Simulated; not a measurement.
## What a change does: single-point calculation on SiO$_{2}$

System: SiO$_{2}$ (6 atoms in the cell).
Method of run A: DFT r2SCAN, scalar-relativistic, plane waves, PAW, no spin polarisation.

The structure derives from an entry of the Crystallography Open Database. Text and figures count atoms from 1; the logs count them from 0 in places.

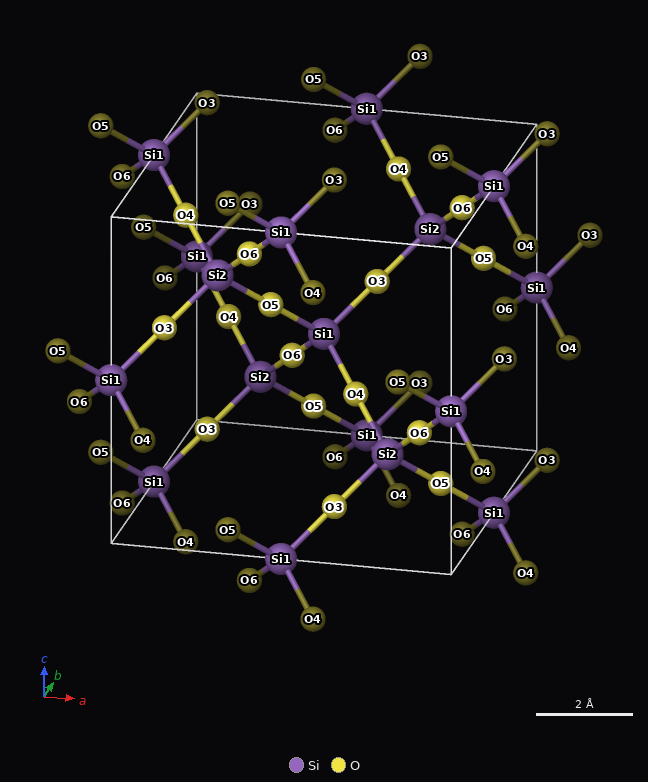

The structure as given in the input (ball-and-stick view of the cell 4 times as large as that of the calculation, set on its symmetry axes, seen at an oblique angle; neighbours outside the cell are drawn fainter; atoms are numbered from 1 in the order of the input). Near neighbours in the crystal (not all of them lie inside the picture): Si has 4 O at 1.59 Å; O has 2 Si at 1.59 Å.

## The input, run A
```yaml
crystal:
  lattice:
    - [0.0, 3.678726, 3.678726]
    - [3.678726, 0.0, 3.678726]
    - [3.678726, 3.678726, 0.0]
  atoms:
    - { symbol: Si, position: [0.5, 0.5, 0.5] }
    - { symbol: Si, position: [0.75, 0.75, 0.75] }
    - { symbol: O, position: [0.625, 0.625, 0.625] }
    - { symbol: O, position: [0.125, 0.625, 0.625] }
    - { symbol: O, position: [0.625, 0.625, 0.125] }
    - { symbol: O, position: [0.625, 0.125, 0.625] }
basis:
  ecutwfc: 500
kpoints:
  mp_grid: { grid: [6, 6, 6] }
hamiltonian:
  xc: r2scan
scf:
  occupations: { method: gaussian, width: 0.02 }
output:
  forces: true
  stress: true
  eigenvalues: true
```

Launched with:
```bash
dft run input.yaml --threads 1 --pin off --max-ram 1331MiB --backend cpu --events-out ev --progress --plain --runs-dir out
```

Hardware: 1 thread of an x86-64 CPU, shared host.

## Output, shortened to warnings, some set-up lines, iterations and results (run A)
```
Basis set: ecut = 500 eV, 2565 PW (Γ), exchange–correlation on 160×160×160 points (64 copies of the dense FFT grid, shifted against one another)
Symmetry: 48 space group operations
k-points: 16 of 216
Initial density: superposition of atomic densities (neutral atoms: chi_scale 0, normalization atom), corrected by the library's trained network
[...]
SCF iter   1: F=—  HF=-3559.853445 eV  |F-HF|=—  |Δ(HF+E_count)|=         —  Δρ=5.90e-3  dr2=3.26e-2  dr2_τ=5.54e-1  ethr=1.77e-3  ⟨swp⟩=7.4  Hψ=2079  notcnv=0
SCF iter   2: F=—  HF=-3560.028710 eV  |F-HF|=—  |Δ(HF+E_count)|=   1.75e-1  Δρ=3.86e-3  dr2=5.87e-3  dr2_τ=1.06e-3  ethr=1.02e-4  ⟨swp⟩=3.1  Hψ=883  notcnv=0  defer=23
SCF iter   3: F=—  HF=-3560.028348 eV  |F-HF|=—  |Δ(HF+E_count)|=   3.62e-4  Δρ=9.91e-4  dr2=6.07e-4  dr2_τ=1.01e-4  ethr=1.83e-5  ⟨swp⟩=3.0  Hψ=652  notcnv=0  defer=7
SCF iter   4: F=—  HF=-3560.028297 eV  |F-HF|=—  |Δ(HF+E_count)|=   5.15e-5  Δρ=1.84e-4  dr2=2.84e-5  dr2_τ=1.66e-6  ethr=1.90e-6  ⟨swp⟩=2.0  Hψ=579  notcnv=0  defer=7
SCF iter   5: F=—  HF=-3560.028287 eV  |F-HF|=—  |Δ(HF+E_count)|=   9.13e-6  Δρ=5.09e-5  dr2=1.69e-6  dr2_τ=1.21e-7  ethr=8.88e-8  ⟨swp⟩=2.0  Hψ=574  notcnv=0  defer=7
SCF iter   6: F=—  HF=-3560.028288 eV  |F-HF|=—  |Δ(HF+E_count)|=   4.78e-7  Δρ=1.57e-5  dr2=1.75e-7  dr2_τ=6.00e-9  ethr=5.28e-9  ⟨swp⟩=2.9  Hψ=595  notcnv=0  defer=7
SCF iter   7: F=-3560.028288 eV  HF=-3560.028288 eV  |F-HF|=1.06e-10  |Δ(HF+E_count)|=   3.51e-8  Δρ=1.31e-6  dr2=6.88e-10  dr2_τ=1.65e-10  ethr=3.13e-10  ⟨swp⟩=7.0  Hψ=1418  …
SCF 1 converged in 7 iterations: F = -3560.028288 eV  dr2 = 6.88e-10
SCF converged after 7 iterations
Free energy (F): -3560.028288 eV
Harris-Foulkes:  -3560.028288 eV  (|F-HF|=1.06e-10)
Internal energy: -3560.028288 eV  (E = F + TS)
E sigma→0 (E₀):  -3560.028288 eV
Fermi energy:    2.973312 eV
--- Per-component energies (eV) ---
  E_band       = -238.522202
  E_kinetic    = 813.822413
  E_local      = -2621.440265  (includes V_loc(G=0)·N_el)
  E_nonlocal   = 236.809630
  E_hartree    = 994.704677
  E_xc         = -400.304932
  E_vxc        = -530.009005  (∫ρ·V_xc dr)
  E_paw        = -1685.000057  (= ΣΔE_a)
  E_vpaw       = -160.580524  (= ΣTr[D̂ρ^β])
  E_aug_tail   = 0.004320  (compensation charges beyond the density's cutoff)
  E_vtau       = 33.462580  (kinetic-family band-sum trace: ∫τ·v_τ [+ j·A + Jᵃ·Aᵃ] dr)
  E_ewald      = -898.343445
  E_core_change = -0.280630  (= ΣΔE_core)
  E_smearing   = -0.000000  (= −TS)
  E_closure    = -0.000000  (closes the sum)
  Σ components = -3560.028288   (vs F -3560.028288, Δ=0.00e0)
--- Forces (eV/Å), atoms counted from 1 ---
  atom   1  Si    -0.00000000     0.00000000     0.00000000
  atom   2  Si    -0.00000000    -0.00000000    -0.00000000
  atom   3  O      0.00000000    -0.00000000     0.00000000
  atom   4  O      0.00000000     0.00000000     0.00000000
  atom   5  O      0.00000000    -0.00000000    -0.00000000
  atom   6  O      0.00000000     0.00000000    -0.00000000
  max |Σ_I F_I| component: 1.85e-17 eV/Å
--- Stress (GPa, compression-positive) ---
        2.905589      -0.000000      -0.000000
        0.000000       2.905589       0.000000
        0.000000      -0.000000       2.905589
  P = ⅓ Tr σ = 2.9056 GPa (29.056 kbar)
```

The input of run B differs as follows (lines with − go, lines with + come):
```diff
-    - [0.0, 3.678726, 3.678726]
-    - [3.678726, 0.0, 3.678726]
-    - [3.678726, 3.678726, 0.0]
+    - [0.0, 3.516746, 3.516746]
+    - [3.516746, 0.0, 3.516746]
+    - [3.516746, 3.516746, 0.0]
-basis:
-  ecutwfc: 500
+  algorithm: density_mixing
```

How does run B compare with run A?

With the same functional and potentials, run B lies 211.3 meV per atom higher (other lines of the input change too). The gap on the mesh goes from 6.09 to 6.17 eV. The pressure goes from 2.91 to 32.42 GPa. The volume per atom goes from 16.59 to 14.50 Å³. The number of SCF iterations is the same. The plane waves at Γ go from 2565 to 2229.

## Output, shortened to warnings, some set-up lines, iterations and results (run B)
```
Basis set: ecut = 500 eV, 2229 PW (Γ), exchange–correlation on 160×160×160 points (64 copies of the dense FFT grid, shifted against one another)
Symmetry: 48 space group operations
k-points: 16 of 216
Initial density: superposition of atomic densities (neutral atoms: chi_scale 0, normalization atom), corrected by the library's trained network
[...]
SCF iter   1: F=—  HF=-3558.543114 eV  |F-HF|=—  |Δ(HF+E_count)|=         —  Δρ=5.68e-3  dr2=2.42e-2  dr2_τ=7.74e-1  ethr=1.77e-3  ⟨swp⟩=7.6  Hψ=2104  notcnv=0
SCF iter   2: F=—  HF=-3558.760446 eV  |F-HF|=—  |Δ(HF+E_count)|=   2.17e-1  Δρ=3.95e-3  dr2=6.27e-3  dr2_τ=7.25e-4  ethr=7.56e-5  ⟨swp⟩=3.2  Hψ=877  notcnv=0  defer=27
SCF iter   3: F=—  HF=-3558.760218 eV  |F-HF|=—  |Δ(HF+E_count)|=   2.28e-4  Δρ=4.71e-4  dr2=1.72e-4  dr2_τ=9.11e-5  ethr=1.96e-5  ⟨swp⟩=2.4  Hψ=600  notcnv=0  defer=11
SCF iter   4: F=—  HF=-3558.760207 eV  |F-HF|=—  |Δ(HF+E_count)|=   1.06e-5  Δρ=1.98e-4  dr2=2.74e-5  dr2_τ=1.83e-6  ethr=5.38e-7  ⟨swp⟩=2.0  Hψ=582  notcnv=0  defer=11
SCF iter   5: F=—  HF=-3558.760199 eV  |F-HF|=—  |Δ(HF+E_count)|=   8.44e-6  Δρ=4.09e-5  dr2=1.09e-6  dr2_τ=1.52e-7  ethr=8.57e-8  ⟨swp⟩=2.0  Hψ=581  notcnv=0  defer=11
SCF iter   6: F=—  HF=-3558.760199 eV  |F-HF|=—  |Δ(HF+E_count)|=   3.54e-7  Δρ=1.49e-5  dr2=1.46e-7  dr2_τ=5.68e-9  ethr=3.13e-10  ⟨swp⟩=9.6  Hψ=1677  notcnv=0
SCF iter   7: F=-3558.760199 eV  HF=-3558.760199 eV  |F-HF|=2.23e-10  |Δ(HF+E_count)|=   3.16e-8  Δρ=1.87e-6  dr2=2.09e-9  dr2_τ=1.99e-10  ethr=3.13e-10  ⟨swp⟩=5.0  Hψ=1443  …
SCF 1 converged in 7 iterations: F = -3558.760199 eV  dr2 = 2.09e-9
SCF converged after 7 iterations
Free energy (F): -3558.760199 eV
Harris-Foulkes:  -3558.760199 eV  (|F-HF|=2.23e-10)
Internal energy: -3558.760199 eV  (E = F + TS)
E sigma→0 (E₀):  -3558.760199 eV
Fermi energy:    4.080417 eV
--- Per-component energies (eV) ---
  E_band       = -216.225004
  E_kinetic    = 833.616012
  E_local      = -2578.550903  (includes V_loc(G=0)·N_el)
  E_nonlocal   = 244.171311
  E_hartree    = 976.434476
  E_xc         = -405.786289
  E_vxc        = -537.037236  (∫ρ·V_xc dr)
  E_paw        = -1688.647814  (= ΣΔE_a)
  E_vpaw       = -164.738812  (= ΣTr[D̂ρ^β])
  E_aug_tail   = 0.004445  (compensation charges beyond the density's cutoff)
  E_vtau       = 33.443223  (kinetic-family band-sum trace: ∫τ·v_τ [+ j·A + Jᵃ·Aᵃ] dr)
  E_ewald      = -939.720807
  E_core_change = -0.280630  (= ΣΔE_core)
  E_smearing   = -0.000000  (= −TS)
  E_closure    = 0.000000  (closes the sum)
  Σ components = -3558.760199   (vs F -3558.760199, Δ=0.00e0)
--- Forces (eV/Å), atoms counted from 1 ---
  atom   1  Si     0.00000000     0.00000000     0.00000000
  atom   2  Si     0.00000000     0.00000000    -0.00000000
  atom   3  O      0.00000000     0.00000000    -0.00000000
  atom   4  O      0.00000000    -0.00000000    -0.00000000
  atom   5  O      0.00000000     0.00000000     0.00000000
  atom   6  O      0.00000000    -0.00000000     0.00000000
  max |Σ_I F_I| component: 2.78e-17 eV/Å
--- Stress (GPa, compression-positive) ---
       32.419883       0.000000       0.000000
       -0.000000      32.419883      -0.000000
        0.000000      -0.000000      32.419883
  P = ⅓ Tr σ = 32.4199 GPa (324.199 kbar)
```

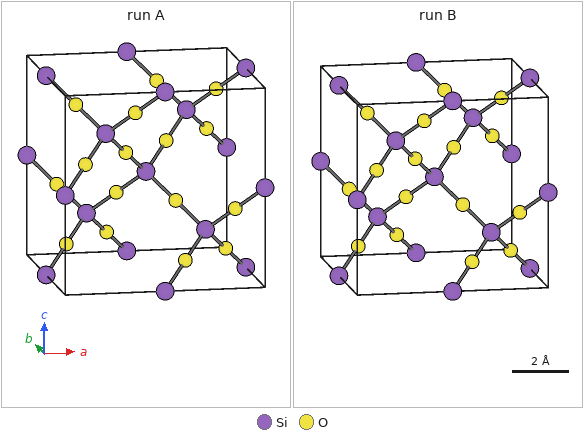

The two input geometries at one scale (ball-and-stick view of the cell 4 times as large as that of the calculation, set on its symmetry axes, seen slightly off an axis). No atom moves by more than 0.005 Å relative to the cell. The volume changes by −12.6 %, with a = b = c 7.357 → 7.033 Å (−4.4 %). Among the contacts that change: O–Si 1.593 → 1.523 Å.

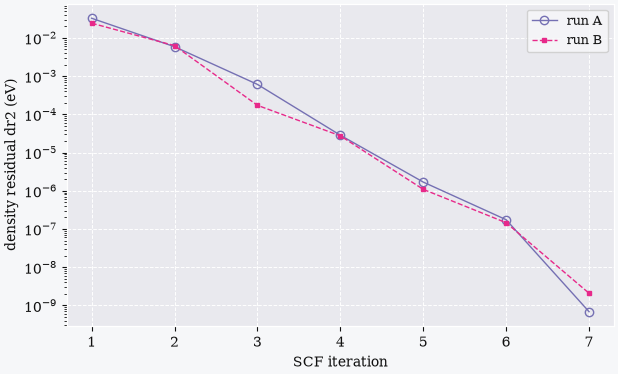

Convergence of the two runs: density residual dr2 against the SCF iteration. Run A takes 7 iterations in all, and run B takes 7.

## The two runs side by side

```tsv
quantity	run A	run B
outcome	converged	converged
free energy per atom (eV)	−593.3380	−593.1267
gap on the mesh (eV)	6.09	6.17
pressure (GPa)	2.91	32.42
volume per atom (Å³)	16.59	14.50
largest force (eV/Å)	0.000	0.000
SCF iterations	7	7
irreducible k-points	16	16
plane waves at Γ	2565	2229
wall time (shared host)	3 s	3 s
```

For run B: The cell is under a pressure of 32 GPa at this level, so it is not at its volume of zero pressure.
